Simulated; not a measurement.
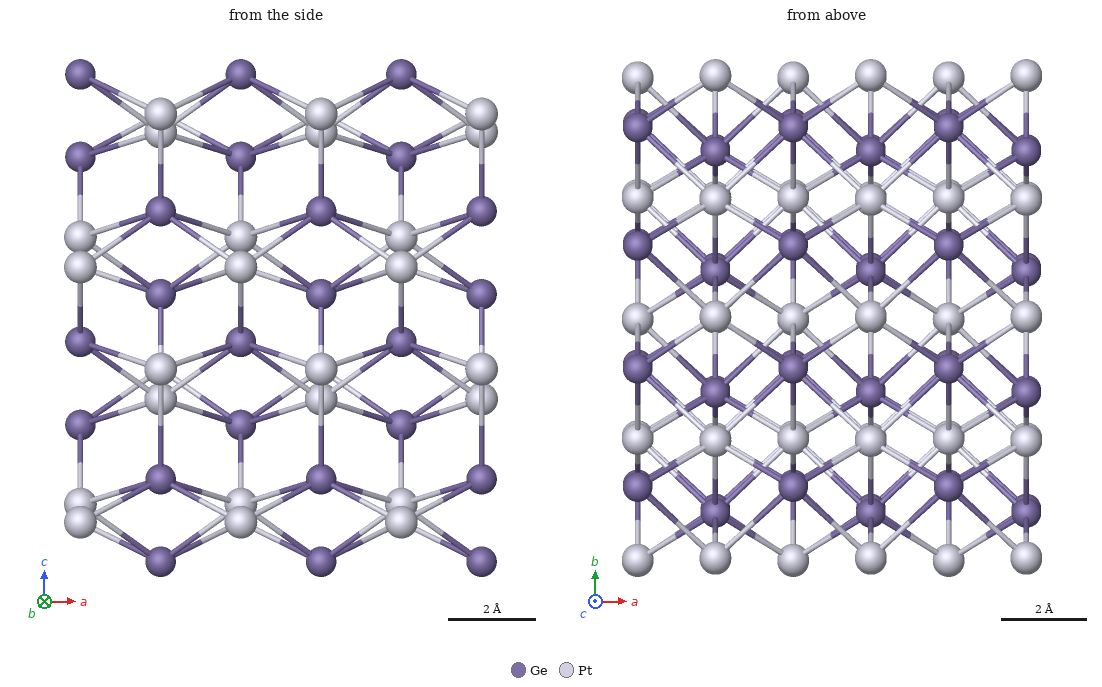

A ball-and-stick picture of a periodic slab, seen from the side and from above. The surface normal points up in side views; the vacuum is left out. 3×2 cells are drawn in the plane, with atoms at the edges repeated.

The cell holds 8 Ge, 8 Pt. The slab was cut from bulk GePt (Pnma).

### Are the two faces alike, and what ends them?

The top face ends in Ge, the bottom face in Ge. The two faces are alike.

### Give the thickness from the bottom atom to the top atom.

About 11 Å from the lowest to the highest atom.

### On which plane does the slab lie?

(0 0 1).

Method: DFT PBEsol, scalar-relativistic, plane waves, PAW; a 420 eV plane-wave basis, 9×6×1 k-mesh, Gaussian smearing of 0.1 eV, no spin polarisation.

### State the work functions.

4.66 eV on both faces.

It derives from a structure based on an entry of the Crystallography Open Database, from which, or from its relaxed cell, a slab was cut. The atoms were relaxed in a fixed cell with DFT PBEsol, scalar-relativistic, plane waves, PAW.

Timing: the PBEsol relaxation behind this (16 atoms in its input) took 8.2 min of wall time on 2 threads of Intel Xeon Platinum 8488C (Sapphire Rapids), with a peak memory of 2 GiB. The host was shared, so the time is rough. The program was a development build.
